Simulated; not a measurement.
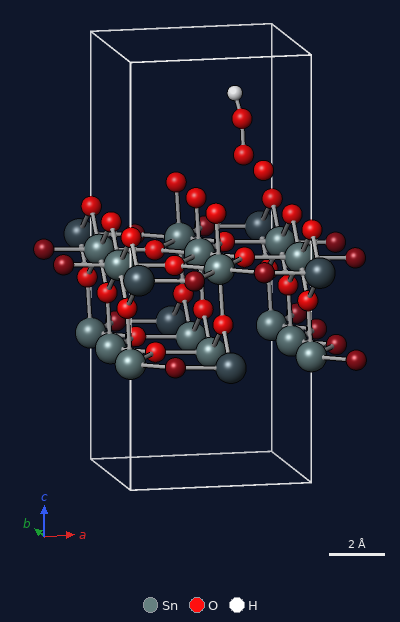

*The input geometry (ball-and-stick view of the cell of the calculation, with the vacuum cut short, seen slightly off an axis; neighbours outside the cell are drawn fainter). An atom can appear more than once, as a periodic image.*

# Geometry relaxation of Sn$_{8}$HO$_{17}$ (part 1 of 5)

Sn$_{8}$HO$_{17}$ (slab, 26 atoms in the cell), computed with DFT PBE, scalar-relativistic, plane waves, PAW, PAW set soft_1, spin-polarised.

The structure derives from a Materials Project entry. The input holds or restrains some coordinates. It belongs to a series of runs on one base structure; here: end point A relaxed.

### Input
```yaml
crystal:
  lattice:
    - [6.827049, 0.0, 0.0]
    - [0.0, 6.481796, 0.0]
    - [0.0, 0.0, 17.726528]
  atoms:
    - { symbol: Sn, position: [0.5, 0.25, 0.0564126] }
    - { symbol: Sn, position: [0.0, 0.0, 0.0564126] }
    - { symbol: O, position: [0.9804185, 0.0, 0.1744201] }
    - { symbol: O, position: [0.2985476, 0.25, 0.2433333] }
    - { symbol: O, position: [0.193314, 0.25, 0.0620323] }
    - { symbol: O, position: [0.5114431, 0.0, 0.1309456] }
    - { symbol: Sn, position: [0.9918616, 0.25, 0.248953] }
    - { symbol: Sn, position: [0.4918616, 0.0, 0.248953] }
    - { symbol: O, position: [0.4722801, 0.0, 0.3669604] }
    - { symbol: O, position: [0.7904093, 0.25, 0.4358737] }
    - { symbol: O, position: [0.6851756, 0.25, 0.2545727] }
    - { symbol: O, position: [0.0033047, 0.0, 0.323486] }
    - { symbol: Sn, position: [0.5, 0.75, 0.0564126] }
    - { symbol: Sn, position: [0.0, 0.5, 0.0564126] }
    - { symbol: O, position: [0.9804185, 0.5, 0.1744201] }
    - { symbol: O, position: [0.2985476, 0.75, 0.2433333] }
    - { symbol: O, position: [0.193314, 0.75, 0.0620323] }
    - { symbol: O, position: [0.5114431, 0.5, 0.1309456] }
    - { symbol: Sn, position: [0.9918616, 0.75, 0.248953] }
    - { symbol: Sn, position: [0.4918616, 0.5, 0.248953] }
    - { symbol: O, position: [0.4722801, 0.5, 0.3669604] }
    - { symbol: O, position: [0.7904093, 0.75, 0.4358737] }
    - { symbol: O, position: [0.6851756, 0.75, 0.2545727] }
    - { symbol: O, position: [0.0033047, 0.5, 0.323486] }
    - { symbol: O, position: [0.7842105, 0.7634553, 0.5114666], spin: 1.0 }
    - { symbol: H, position: [0.7515386, 0.7944063, 0.5639304] }
magnetization:
  spin_polarized: true
basis:
  ecutwfc: 420.0
kpoints:
  mp_grid: { grid: [2, 2, 1] }
hamiltonian:
  xc: pbe
  pseudopotentials: { kind: paw, paw: { folder: soft_1 } }
scf:
  occupations: { method: gaussian, width: 0.05 }
  lower_state_search: "off"
relax:
  f_tol: 0.03
  max_steps: 60
  adjacent_minimum: "off"
  constraints: [{ sites: [0, 1, 4, 5, 12, 13, 16, 17] }]
output:
  write_density: true
  write_potential: true
  elf: true
  volumetric_format: npy
```

Run on 4 threads of Arm Neoverse V2, 24 GiB of memory available, shared host.

Command:
```bash
dft run input.yaml --threads 4 --pin off --max-ram 10240MiB --backend cpu --events-out ev --progress --plain --runs-dir out
```

### What the program printed
```
Engine: dft, aarch64-unknown-linux-gnu
Pseudopotentials: kind: paw
Pseudopotential: Sn, paw, valence charge 14, recommended cutoff 420 eV (normal), [file]
Pseudopotential: O, paw, valence charge 6, recommended cutoff 420 eV (normal), [file]
Pseudopotential: H, paw, valence charge 1, recommended cutoff 420 eV (normal), [file]
Functional definition: PBE
  parameter kappa = 0.804
  parameter beta = 0.06672455060314922
  exchange = pbe_x(kappa = kappa, mu = beta*pi^2/3)
  correlation = pbe_c(beta = beta)
Crystal: 26 atoms, lattice volume = 784.426 Å³
Basis set: ecut = 420 eV, 15397 PW (Γ), exchange–correlation on 96×90×240 points (8 copies of the dense FFT grid, shifted against one another)
Bands: 134, of which v1, the nominal top of the filled ones, is band 108 counted from 1 (107 counted from 0)
Symmetry: 1 space group operations
Space group: P1 (ITA 1), of the structure as read, at distance tolerance 9.2e-5 Å
Magnetic group: BNS 1.1 (UNI 1), of the structure as read, at distance tolerance 9.2e-5 Å
k-points: 4
Non-local potential: Sn, projectors of the file, l = 0: 2, l = 1: 2, l = 2: 2, l = 3: 1
Non-local potential: O, projectors of the file, l = 0: 2, l = 1: 2, l = 2: 1
Non-local potential: H, projectors of the file, l = 0: 2, l = 1: 1
PAW form: soft (Blöchl's): semilocal exchange-correlation on the pseudo side does not see the compensation charge
PAW one-centre angular grid: Sn, 590 points (default); XC on 64 Gauss nodes
PAW one-centre angular grid: O, 110 points (default); XC on 64 Gauss nodes
PAW one-centre angular grid: H, 110 points (default); XC on 64 Gauss nodes
Starting moments: Σ|m| = 1 μB on 1 of 26 sites
Initial wavefunctions: pseudopotential atomic-orbital guess
Functional: x = pbe(κ = 0.804, μ = 0.2195149727645171), c = pbe(β = 0.06672455060314922)
SCF iter   1: F=—  HF=-57859.699919 eV  |F-HF|=—  |Δ(HF+E_count)|=         —  Δρ=6.06e-2 (↑5.89e-2 ↓6.06e-2)  dr2=2.56e2  dr2_m=8.29e-1  M=1.423 μB ∫|m|=1.462 μB  β_m=0.30  ethr=3.10e-3  ⟨swp⟩=6.0  Hψ=4260  notcnv=0  defer=39
preconditioner: auto → LDOS  [metal: Δε(μ)=0.040 eV  Ē_g=17.321 eV  σ=0.050 eV  W_gap=0.42  n_scr=148 (ndim 8)  ℏωp=19.4 eV  f_vac=0.481  D(μ)=14.12/eV (n_scr^D=74)]
spin=Collinear: LDOS preconditioning applied to the charge; magnetization (m = ρ↑ − ρ↓) channel mixes plain (no charge-response kernel on spin).
SCF iter   2: F=—  HF=-57841.404292 eV  |F-HF|=—  |Δ(HF+E_count)|=    1.83e1  Δρ=5.74e-2 (↑5.22e-2 ↓5.74e-2)  dr2=1.44e2  dr2_m=7.33e-1  M=0.012 μB ∫|m|=0.196 μB  β_m=0.30  ethr=3.10e-3  ⟨swp⟩=4.0  Hψ=2725  notcnv=0  defer=152
preconditioner: auto → Resta (q_TF=auto, 2.199 Å⁻¹)  ε∞=2.3  [insulator: Δε(μ)=0.061 eV  Ē_g=16.977 eV  σ=0.050 eV  W_gap=0.61  n_scr=148 (ndim 8)  ℏωp=19.4 eV  f_vac=0.490  D(μ)=11.17/eV (n_scr^D=56)  ε∞_Penn≈2.3  vacuum switching on, ρ_ref=2.1e-2 e/Å³]
spin=Collinear: Resta preconditioning applied to the charge; magnetization (m = ρ↑ − ρ↓) channel mixes plain (no charge-response kernel on spin).
SCF iter   3: F=—  HF=-57851.779484 eV  |F-HF|=—  |Δ(HF+E_count)|=    1.04e1  Δρ=6.31e-2 (↑5.98e-2 ↓6.31e-2)  dr2=2.20e2  dr2_m=1.31e0  M=1.954 μB ∫|m|=1.964 μB  β_m=1.00  ethr=3.10e-3  ⟨swp⟩=3.8  Hψ=2659  notcnv=0  defer=138
SCF iter   4: F=—  HF=-57845.673381 eV  |F-HF|=—  |Δ(HF+E_count)|=    6.11e0  Δρ=5.20e-2 (↑5.16e-2 ↓5.20e-2)  dr2=1.32e2  dr2_m=3.70e-1  M=1.278 μB ∫|m|=1.440 μB  β_m=0.30  ethr=3.10e-3  ⟨swp⟩=3.0  Hψ=2454  notcnv=0  defer=167
SCF iter   5: F=—  HF=-57837.917128 eV  |F-HF|=—  |Δ(HF+E_count)|=    7.76e0  Δρ=4.45e-2 (↑4.29e-2 ↓4.45e-2)  dr2=1.12e2  dr2_m=1.75e-1  M=2.259 μB ∫|m|=2.350 μB  β_m=1.00  ethr=3.10e-3  ⟨swp⟩=3.0  Hψ=1869  notcnv=0  defer=132
SCF iter   6: F=—  HF=-57832.164268 eV  |F-HF|=—  |Δ(HF+E_count)|=    5.75e0  Δρ=2.57e-2 (↑2.57e-2 ↓2.39e-2)  dr2=2.97e1  dr2_m=5.28e-2  M=2.175 μB ∫|m|=2.555 μB  β_m=1.00  ethr=3.10e-3  ⟨swp⟩=2.4  Hψ=1740  notcnv=0  defer=135
SCF iter   7: F=—  HF=-57830.932135 eV  |F-HF|=—  |Δ(HF+E_count)|=    1.23e0  Δρ=3.45e-2 (↑3.38e-2 ↓3.45e-2)  dr2=5.51e1  dr2_m=1.41e-1  M=1.753 μB ∫|m|=2.209 μB  β_m=0.30  ethr=3.10e-3  ⟨swp⟩=3.1  Hψ=1551  notcnv=0  defer=130
SCF iter   8: F=—  HF=-57832.050684 eV  |F-HF|=—  |Δ(HF+E_count)|=    1.12e0  Δρ=3.95e-2 (↑2.25e-2 ↓3.95e-2)  dr2=3.95e1  dr2_m=2.62e0  M=0.760 μB ∫|m|=2.287 μB  β_m=0.30  ethr=3.10e-3  ⟨swp⟩=2.1  Hψ=1564  notcnv=0  defer=149
SCF iter   9: F=—  HF=-57831.976877 eV  |F-HF|=—  |Δ(HF+E_count)|=   7.38e-2  Δρ=2.94e-2 (↑2.94e-2 ↓2.69e-2)  dr2=2.62e1  dr2_m=2.22e0  M=1.452 μB ∫|m|=4.599 μB  β_m=1.00  ethr=3.10e-3  ⟨swp⟩=3.1  Hψ=1635  notcnv=0  defer=135
SCF iter  10: F=—  HF=-57832.014135 eV  |F-HF|=—  |Δ(HF+E_count)|=   3.73e-2  Δρ=3.95e-2 (↑3.29e-2 ↓3.95e-2)  dr2=4.14e1  dr2_m=3.42e0  M=-1.344 μB ∫|m|=4.465 μB  β_m=0.30  ethr=3.10e-3  ⟨swp⟩=2.5  Hψ=1699  notcnv=0  defer=136
SCF iter  11: F=—  HF=-57832.655790 eV  |F-HF|=—  |Δ(HF+E_count)|=   6.42e-1  Δρ=3.77e-2 (↑3.77e-2 ↓3.62e-2)  dr2=5.63e1  dr2_m=9.72e-1  M=1.000 μB ∫|m|=3.493 μB  β_m=1.00  ethr=3.10e-3  ⟨swp⟩=2.0  Hψ=1690  notcnv=0  defer=141
SCF iter  12: F=—  HF=-57832.530479 eV  |F-HF|=—  |Δ(HF+E_count)|=   1.25e-1  Δρ=2.92e-2 (↑2.59e-2 ↓2.92e-2)  dr2=6.85e1  dr2_m=4.02e-1  M=1.955 μB ∫|m|=3.959 μB  β_m=1.00  ethr=3.10e-3  ⟨swp⟩=2.0  Hψ=1740  notcnv=0  defer=130
SCF iter  13: F=—  HF=-57831.060965 eV  |F-HF|=—  |Δ(HF+E_count)|=    1.47e0  Δρ=2.83e-2 (↑2.51e-2 ↓2.83e-2)  dr2=3.09e1  dr2_m=5.70e-1  M=1.309 μB ∫|m|=4.640 μB  β_m=0.30  ethr=3.10e-3  ⟨swp⟩=3.0  Hψ=1037  notcnv=0  defer=130
SCF iter  14: F=—  HF=-57830.971764 eV  |F-HF|=—  |Δ(HF+E_count)|=   8.92e-2  Δρ=2.64e-2 (↑1.67e-2 ↓2.64e-2)  dr2=1.60e1  dr2_m=1.25e0  M=2.048 μB ∫|m|=5.655 μB  β_m=0.30  ethr=3.10e-3  ⟨swp⟩=1.9  Hψ=1259  notcnv=0  defer=131
SCF iter  15: F=—  HF=-57830.951402 eV  |F-HF|=—  |Δ(HF+E_count)|=   2.04e-2  Δρ=2.65e-2 (↑2.65e-2 ↓2.10e-2)  dr2=1.06e1  dr2_m=2.76e0  M=0.182 μB ∫|m|=5.502 μB  β_m=0.30  ethr=3.10e-3  ⟨swp⟩=2.0  Hψ=1047  notcnv=0  defer=131
SCF iter  16: F=—  HF=-57837.112101 eV  |F-HF|=—  |Δ(HF+E_count)|=    6.16e0  Δρ=5.38e-2 (↑5.27e-2 ↓5.38e-2)  dr2=1.23e2  dr2_m=4.37e0  M=1.166 μB ∫|m|=2.043 μB  β_m=0.30  ethr=3.10e-3  ⟨swp⟩=2.0  Hψ=1749  notcnv=0  defer=156
SCF iter  17: F=—  HF=-57831.123355 eV  |F-HF|=—  |Δ(HF+E_count)|=    5.99e0  Δρ=2.79e-2 (↑2.39e-2 ↓2.79e-2)  dr2=1.17e1  dr2_m=3.09e0  M=0.535 μB ∫|m|=5.520 μB  β_m=0.30  ethr=3.10e-3  ⟨swp⟩=2.2  Hψ=1692  notcnv=0  defer=155
SCF iter  18: F=—  HF=-57831.200303 eV  |F-HF|=—  |Δ(HF+E_count)|=   7.69e-2  Δρ=2.17e-2 (↑2.17e-2 ↓1.85e-2)  dr2=6.88e0  dr2_m=2.06e0  M=0.999 μB ∫|m|=6.268 μB  β_m=1.00  ethr=3.10e-3  ⟨swp⟩=1.9  Hψ=1221  notcnv=0  defer=134
SCF iter  19: F=—  HF=-57831.752123 eV  |F-HF|=—  |Δ(HF+E_count)|=   5.52e-1  Δρ=1.49e-2 (↑1.48e-2 ↓1.49e-2)  dr2=9.87e0  dr2_m=2.96e-1  M=0.997 μB ∫|m|=6.729 μB  β_m=0.30  ethr=3.10e-3  ⟨swp⟩=2.0  Hψ=1493  notcnv=0  defer=131
Mixer restart at iter 19: flushing history
spin-set hold released at iteration 19 (site moments' squared step at or under half its running peak, from the soft ceiling on): the magnetisation degrees of freedom join the quasi-Newton model from the next iteration; the mixer history was flushed
SCF iter  20: F=—  HF=-57837.400007 eV  |F-HF|=—  |Δ(HF+E_count)|=    5.65e0  Δρ=5.84e-2 (↑5.84e-2 ↓4.11e-2)  dr2=1.04e2  dr2_m=8.71e0  M=3.063 μB ∫|m|=3.700 μB  β_m=0.12  ethr=3.10e-3  ⟨swp⟩=2.1  Hψ=1918  notcnv=0  defer=154  recentre
SCF iter  21: F=—  HF=-57831.347546 eV  |F-HF|=—  |Δ(HF+E_count)|=    6.05e0  Δρ=9.35e-3 (↑9.35e-3 ↓8.58e-3)  dr2=4.61e0  dr2_m=1.10e-1  M=1.064 μB ∫|m|=6.542 μB  β_m=0.16  ethr=3.10e-3  ⟨swp⟩=2.5  Hψ=1789  notcnv=0  defer=138
SCF iter  22: F=—  HF=-57831.788066 eV  |F-HF|=—  |Δ(HF+E_count)|=   4.41e-1  Δρ=4.29e-2 (↑4.29e-2 ↓2.02e-2)  dr2=2.54e1  dr2_m=4.68e0  M=4.638 μB ∫|m|=6.056 μB  β_m=0.20  ethr=2.15e-3  ⟨swp⟩=1.6  Hψ=1176  notcnv=0  defer=132  recentre
SCF iter  23: F=—  HF=-57831.333616 eV  |F-HF|=—  |Δ(HF+E_count)|=   4.54e-1  Δρ=8.36e-3 (↑7.31e-3 ↓8.36e-3)  dr2=2.00e0  dr2_m=1.10e-1  M=1.003 μB ∫|m|=6.186 μB  β_m=0.08  ethr=2.15e-3  ⟨swp⟩=2.0  Hψ=1020  notcnv=0  defer=132
SCF iter  24: F=—  HF=-57831.349883 eV  |F-HF|=—  |Δ(HF+E_count)|=   1.63e-2  Δρ=1.71e-2 (↑1.71e-2 ↓9.04e-3)  dr2=3.11e0  dr2_m=9.20e-1  M=2.526 μB ∫|m|=5.929 μB  β_m=0.09  ethr=9.29e-4  ⟨swp⟩=2.0  Hψ=1282  notcnv=0  defer=131
SCF iter  25: F=—  HF=-57831.404248 eV  |F-HF|=—  |Δ(HF+E_count)|=   5.44e-2  Δρ=1.05e-2 (↑8.39e-3 ↓1.05e-2)  dr2=8.50e-1  dr2_m=4.92e-1  M=1.966 μB ∫|m|=6.264 μB  β_m=0.16  ethr=9.29e-4  ⟨swp⟩=1.2  Hψ=942  notcnv=0  defer=131
SCF iter  26: F=—  HF=-57831.602706 eV  |F-HF|=—  |Δ(HF+E_count)|=   1.98e-1  Δρ=7.76e-3 (↑7.17e-3 ↓7.76e-3)  dr2=3.24e0  dr2_m=1.11e-1  M=1.226 μB ∫|m|=5.791 μB  β_m=0.07  ethr=3.95e-4  ⟨swp⟩=2.8  Hψ=1409  notcnv=0  defer=136  recentre
[...]
Mixer restart at iter 64: flushing history
  greatest PAW one-centre occupation: 0.996 electrons in one spin orbital (limit 2), on the Sn atom at site 7 (counted from 0), in its partial waves of l = 2
relax step   1: F+E_penalty+E_count = -57831.83706932 eV  Δ(F+E_penalty+E_count) = +0.000e0 eV  max|allowed force component| = 2.042e0 eV/Å  Δτ_max = 0.0000 Å  (71 SCF iters, dr2 threshold 2.25e-5 eV, accepted)
Initial density: handed on by an earlier stage of this run
Starting moments: Σ|m| = 1 μB on 1 of 26 sites; this step starts from the density that it was given
Initial wavefunctions: those handed on with the density
preconditioner: auto → Resta (q_TF=auto, 2.199 Å⁻¹)  ε∞=2.4  [insulator: Δε(μ)=0.071 eV  Ē_g=16.599 eV  σ=0.050 eV  W_gap=0.68  n_scr=148 (ndim 8)  ℏωp=19.4 eV  f_vac=0.497  D(μ)=6.90/eV (n_scr^D=26)  ε∞_Penn≈2.4  vacuum switching on, ρ_ref=2.0e-2 e/Å³]
spin=Collinear: Resta preconditioning applied to the charge; magnetization (m = ρ↑ − ρ↓) channel mixes plain (no charge-response kernel on spin).
preconditioner: auto → LDOS  [metal: Δε(μ)=0.036 eV  Ē_g=16.582 eV  σ=0.050 eV  W_gap=0.38  n_scr=148 (ndim 8)  ℏωp=19.4 eV  f_vac=0.497  D(μ)=10.43/eV (n_scr^D=56)]
spin=Collinear: LDOS preconditioning applied to the charge; magnetization (m = ρ↑ − ρ↓) channel mixes plain (no charge-response kernel on spin).
  Residual-converged pass: ⟨swp⟩=1.0  Hψ=1104  notcnv=0  max |occ|·‖R‖ = 7.0e-9 eV (tolerance 1.0e-8 eV)  dr2=6.87e-5  dr2_m=8.27e-6  dr2_onsite=3.88e-6  max |Δocc| = 3.3e-11
relax step   2: F+E_penalty+E_count = -57832.45021740 eV  Δ(F+E_penalty+E_count) = -6.131e-1 eV  max|allowed force component| = 2.643e0 eV/Å  Δτ_max = 0.1948 Å  (17 SCF iters, dr2 threshold 1.00e-4 eV, accepted)
[... from here on the SCF iterations and repeated set-up lines of each step are left out, up to the last step ...]
relax step   3: F+E_penalty+E_count = -57833.33190926 eV  Δ(F+E_penalty+E_count) = -8.817e-1 eV  max|allowed force component| = 2.309e0 eV/Å  Δτ_max = 0.1949 Å  (14 SCF iters, dr2 threshold 1.00e-4 eV, accepted)
relax step   4: F+E_penalty+E_count = -57833.86355382 eV  Δ(F+E_penalty+E_count) = -5.316e-1 eV  max|allowed force component| = 1.968e0 eV/Å  Δτ_max = 0.1947 Å  (15 SCF iters, dr2 threshold 1.00e-4 eV, accepted)
relax step   5: F+E_penalty+E_count = -57834.10724830 eV  Δ(F+E_penalty+E_count) = -2.437e-1 eV  max|allowed force component| = 1.687e0 eV/Å  Δτ_max = 0.1946 Å  (16 SCF iters, dr2 threshold 1.00e-4 eV, accepted)
relax step   6: F+E_penalty+E_count = -57834.26245567 eV  Δ(F+E_penalty+E_count) = -1.552e-1 eV  max|allowed force component| = 1.614e0 eV/Å  Δτ_max = 0.1977 Å  (20 SCF iters, dr2 threshold 1.00e-4 eV, accepted)
relax step   7: F+E_penalty+E_count = -57834.37934271 eV  Δ(F+E_penalty+E_count) = -1.169e-1 eV  max|allowed force component| = 1.131e0 eV/Å  Δτ_max = 0.1939 Å  (24 SCF iters, dr2 threshold 1.00e-4 eV, accepted)
relax step   8: F+E_penalty+E_count = -57834.51048620 eV  Δ(F+E_penalty+E_count) = -1.311e-1 eV  max|allowed force component| = 8.106e-1 eV/Å  Δτ_max = 0.1972 Å  (27 SCF iters, dr2 threshold 1.00e-4 eV, accepted)
relax step   9: F+E_penalty+E_count = -57834.68427200 eV  Δ(F+E_penalty+E_count) = -1.738e-1 eV  max|allowed force component| = 7.374e-1 eV/Å  Δτ_max = 0.1949 Å  (22 SCF iters, dr2 threshold 1.00e-4 eV, accepted)
relax step  10: F+E_penalty+E_count = -57834.95811136 eV  Δ(F+E_penalty+E_count) = -2.738e-1 eV  max|allowed force component| = 9.426e-1 eV/Å  Δτ_max = 0.1947 Å  (21 SCF iters, dr2 threshold 1.00e-4 eV, accepted)
relax step  11: F+E_penalty+E_count = -57835.75830140 eV  Δ(F+E_penalty+E_count) = -8.002e-1 eV  max|allowed force component| = 2.976e0 eV/Å  Δτ_max = 0.1946 Å  (19 SCF iters, dr2 threshold 1.00e-4 eV, accepted)
relax step  12: F+E_penalty+E_count = -57837.24355313 eV  Δ(F+E_penalty+E_count) = -1.485e0 eV  max|allowed force component| = 3.849e0 eV/Å  Δτ_max = 0.1946 Å  (12 SCF iters, dr2 threshold 1.00e-4 eV, accepted)
relax step  13: F+E_penalty+E_count = -57837.99142091 eV  Δ(F+E_penalty+E_count) = -7.479e-1 eV  max|allowed force component| = 4.199e0 eV/Å  Δτ_max = 0.1950 Å  (15 SCF iters, dr2 threshold 1.00e-4 eV, accepted)
relax step  14: F+E_penalty+E_count = -57838.52670343 eV  Δ(F+E_penalty+E_count) = -5.353e-1 eV  max|allowed force component| = 1.443e0 eV/Å  Δτ_max = 0.1990 Å  (19 SCF iters, dr2 threshold 1.00e-4 eV, accepted)
relax step  15: F+E_penalty+E_count = -57838.72732416 eV  Δ(F+E_penalty+E_count) = -2.006e-1 eV  max|allowed force component| = 1.165e0 eV/Å  Δτ_max = 0.1947 Å  (11 SCF iters, dr2 threshold 1.00e-4 eV, accepted)
relax step  16: F+E_penalty+E_count = -57838.87314179 eV  Δ(F+E_penalty+E_count) = -1.458e-1 eV  max|allowed force component| = 7.189e-1 eV/Å  Δτ_max = 0.1941 Å  (12 SCF iters, dr2 threshold 1.00e-4 eV, accepted)
relax step  17: F+E_penalty+E_count = -57838.96255308 eV  Δ(F+E_penalty+E_count) = -8.941e-2 eV  max|allowed force component| = 3.193e-1 eV/Å  Δτ_max = 0.1905 Å  (11 SCF iters, dr2 threshold 1.00e-4 eV, accepted)
relax step  18: F+E_penalty+E_count = -57839.03404917 eV  Δ(F+E_penalty+E_count) = -7.150e-2 eV  max|allowed force component| = 2.403e-1 eV/Å  Δτ_max = 0.1949 Å  (10 SCF iters, dr2 threshold 2.01e-5 eV, accepted)
relax step  19: F+E_penalty+E_count = -57839.08309997 eV  Δ(F+E_penalty+E_count) = -4.905e-2 eV  max|allowed force component| = 2.793e-1 eV/Å  Δτ_max = 0.1945 Å  (12 SCF iters, dr2 threshold 1.14e-5 eV, accepted)
relax step  20: F+E_penalty+E_count = -57839.12089944 eV  Δ(F+E_penalty+E_count) = -3.780e-2 eV  max|allowed force component| = 3.155e-1 eV/Å  Δτ_max = 0.1960 Å  (10 SCF iters, dr2 threshold 4.42e-5 eV, accepted)
relax step  21: F+E_penalty+E_count = -57839.14877401 eV  Δ(F+E_penalty+E_count) = -2.787e-2 eV  max|allowed force component| = 1.562e-1 eV/Å  Δτ_max = 0.1948 Å  (11 SCF iters, dr2 threshold 9.96e-5 eV, accepted)
relax step  22: F+E_penalty+E_count = -57839.16008309 eV  Δ(F+E_penalty+E_count) = -1.131e-2 eV  max|allowed force component| = 3.736e-1 eV/Å  Δτ_max = 0.1938 Å  (12 SCF iters, dr2 threshold 5.98e-6 eV, accepted)
relax step  23: F+E_penalty+E_count = -57839.16240878 eV  Δ(F+E_penalty+E_count) = -2.326e-3 eV  max|allowed force component| = 4.796e-1 eV/Å  Δτ_max = 0.1947 Å  (11 SCF iters, dr2 threshold 3.42e-5 eV, accepted)
relax step  24: F+E_penalty+E_count = -57839.16343405 eV  Δ(F+E_penalty+E_count) = -1.025e-3 eV  max|allowed force component| = 7.502e-1 eV/Å  Δτ_max = 0.1835 Å  (10 SCF iters, dr2 threshold 1.00e-4 eV, accepted)
relax step  25: F+E_penalty+E_count = -57839.18010043 eV  Δ(F+E_penalty+E_count) = -1.667e-2 eV  max|allowed force component| = 2.531e-1 eV/Å  Δτ_max = 0.2000 Å  (14 SCF iters, dr2 threshold 1.00e-4 eV, accepted)
relax step  26: F+E_penalty+E_count = -57839.18621115 eV  Δ(F+E_penalty+E_count) = -6.111e-3 eV  max|allowed force component| = 1.552e-1 eV/Å  Δτ_max = 0.0697 Å  (15 SCF iters, dr2 threshold 7.29e-6 eV, accepted)
relax step  27: F+E_penalty+E_count = -57839.18827405 eV  Δ(F+E_penalty+E_count) = -2.063e-3 eV  max|allowed force component| = 6.052e-1 eV/Å  Δτ_max = 0.1951 Å  (12 SCF iters, dr2 threshold 2.74e-6 eV, accepted)
relax step  28: F+E_penalty+E_count = -57839.19714806 eV  Δ(F+E_penalty+E_count) = -8.874e-3 eV  max|allowed force component| = 3.843e-1 eV/Å  Δτ_max = 0.0970 Å  (9 SCF iters, dr2 threshold 1.00e-4 eV, accepted)
relax step  29: F+E_penalty+E_count = -57839.20159429 eV  Δ(F+E_penalty+E_count) = -4.446e-3 eV  max|allowed force component| = 2.977e-1 eV/Å  Δτ_max = 0.0737 Å  (9 SCF iters, dr2 threshold 5.96e-5 eV, accepted)
```

Run time: the PBE relaxation behind this (26 atoms in its input) took 21 min on 4 threads of Arm Neoverse V2. The machine was shared, so the time is rough. The program was a development build.
